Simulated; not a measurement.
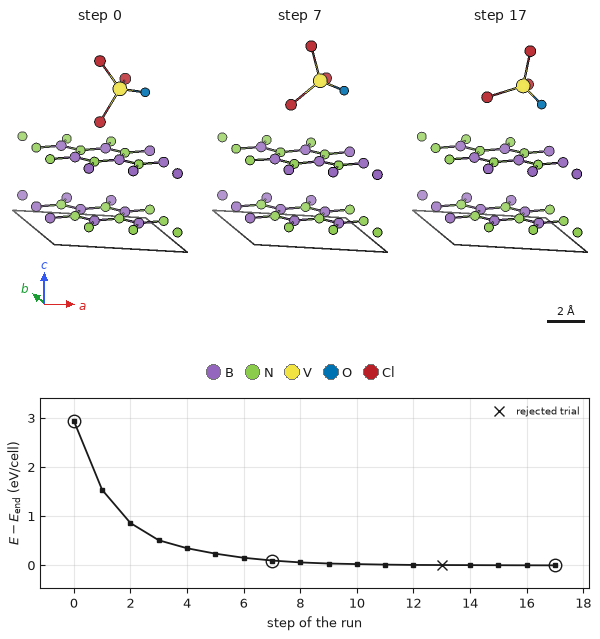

Frames of a constrained relaxation of a slab of composition VB18N18Cl3O (cut from the P6_3/mmc phase), marked on the history of the run. Style: ball-and-stick. Shown: the cell of the calculation, outlined in the plane, without the vacuum (origin shifted), slightly off an axis.

Case: 1 VOCl3 a cell, upright, over a hollow B-N site. The slab is the (0 0 1) face of BN with VOCl3 on it. 18 atoms are held fixed.

Theory: DFT PBE+D3(BJ), scalar-relativistic, plane waves, PAW. Set-up: plane-wave cutoff 420 eV; k-point mesh 3 × 3 × 1; occupations gaussian; smearing width 0.05 eV; no spin polarisation; dipole correction; atoms relaxed in a fixed cell; force threshold 0.04 eV/Å; at most 100 steps.

### What happens along the run?

Over 16 accepted moves (17 points after the start) the energy falls by 2.944 eV per cell of the calculation. Largest force component: 7.9 eV/Å at the start, 0.033 eV/Å at the end. The line search rejected the trial step at point 13 of the run, counted from 0. The forces were under the threshold at step 11 (counted from 0), but the run went on from there. The largest move is that of a Cl atom, 1.77 Å at 72° to the normal (+c side). Largest moves by element: Cl 1.77 Å, O 0.70 Å, V 0.29 Å, N 0.06 Å, B 0.06 Å. The cell stays as it was. Near-neighbour distances that change, for instance: Cl–N 2.372 → 4.020 Å, B–Cl 2.374 → 3.906 Å, Cl–N 2.372 → 3.629 Å, B–Cl 2.374 → 3.475 Å. From step 0 to 7: a Cl atom moves most (1.17 Å), energy −2.845 eV per cell of the calculation. From step 7 to 17: a Cl atom moves most (1.09 Å), energy −98.6 meV per cell of the calculation.

Limits of the set-up: the periodic images lie only 7.5 Å apart, so the values are limited by the cell's size.

Run time: the PBE+D3(BJ) relaxation behind this (41 atoms in its input) took 3 min of wall time on 4 threads of AMD EPYC 9R45 (Zen 5), with a peak memory of 3.5 GiB. Command: `dft run input.yaml --threads 4 --pin off --max-ram 10240MiB --backend cpu --events-out ev --progress --plain --runs-dir out`. The host was shared, and the program was a development build.
